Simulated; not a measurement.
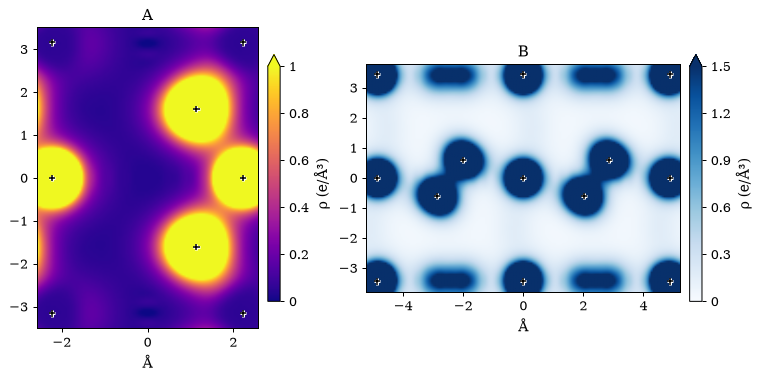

The valence charge density (pseudo) of 2 systems, each on a plane through atoms (crosses mark nuclei in the plane).

Computed with an electronic-structure code, DFT r2SCAN, scalar-relativistic, plane waves, PAW.

System 1: ZnO2, the (011) plane of the conventional cell. Space group Pa-3; a cell that goes back to a database of computed crystals (as listed there, or changed since), not necessarily the ambient phase.

```yaml
crystal:
  lattice:
    - [4.87253, 0.00000, 0.00000]
    - [0.00000, 4.87253, 0.00000]
    - [0.00000, 0.00000, 4.87253]
  atoms:
    - { symbol: Zn, position: [0.00000, 0.50000, 0.50000] }
    - { symbol: Zn, position: [0.50000, 0.50000, 0.00000] }
    - { symbol: Zn, position: [0.50000, 0.00000, 0.50000] }
    - { symbol: Zn, position: [0.00000, 0.00000, 0.00000] }
    - { symbol: O, position: [0.41224, 0.08776, 0.91224] }
    - { symbol: O, position: [0.08776, 0.91224, 0.41224] }
    - { symbol: O, position: [0.91224, 0.41224, 0.08776] }
    - { symbol: O, position: [0.58776, 0.58776, 0.58776] }
    - { symbol: O, position: [0.41224, 0.41224, 0.41224] }
    - { symbol: O, position: [0.08776, 0.58776, 0.91224] }
    - { symbol: O, position: [0.91224, 0.08776, 0.58776] }
    - { symbol: O, position: [0.58776, 0.91224, 0.08776] }
```

System 2: AlGa3N4, the (110) plane of the conventional cell. Space group P-43m; a cell that goes back to a database of computed crystals (as listed there, or changed since), not necessarily the ambient phase.

```
CELL_PARAMETERS angstrom
4.46534 0.00000 0.00000
0.00000 4.46534 0.00000
0.00000 0.00000 4.46534
ATOMIC_POSITIONS crystal
Al 0.00000 0.00000 0.00000
Ga 0.50000 0.50000 0.00000
Ga 0.50000 0.00000 0.50000
Ga 0.00000 0.50000 0.50000
N 0.75535 0.75535 0.24465
N 0.75535 0.24465 0.75535
N 0.24465 0.75535 0.75535
N 0.24465 0.24465 0.24465
```

### Which map belongs to which system?

Panel A is system 2, AlGa3N4: the plane holds Al, Ga and N. Al–N (1.89 Å): ρ is about 0.7 e/Å³ halfway. Panel B is system 1, ZnO2: the plane holds Zn and O. O–O (1.48 Å): ρ is about 1.8 e/Å³ halfway.

Wall-clock times: r2SCAN single point (12 atoms), 8.3 s on 2 threads of virtual AMD Turin (Zen 5); r2SCAN cell relaxation (8 atoms), 68 s on 2 threads of Intel Xeon at 2.5 GHz (Skylake/Cascade Lake). Launch command: `dft run input.yaml --threads 2 --pin off --max-ram 5120MiB --backend cpu --events-out ev --progress --plain --runs-dir out`. The times give a sense of scale, and aren't a controlled comparison. The hosts were shared, so the times are rough. The program was a development build.
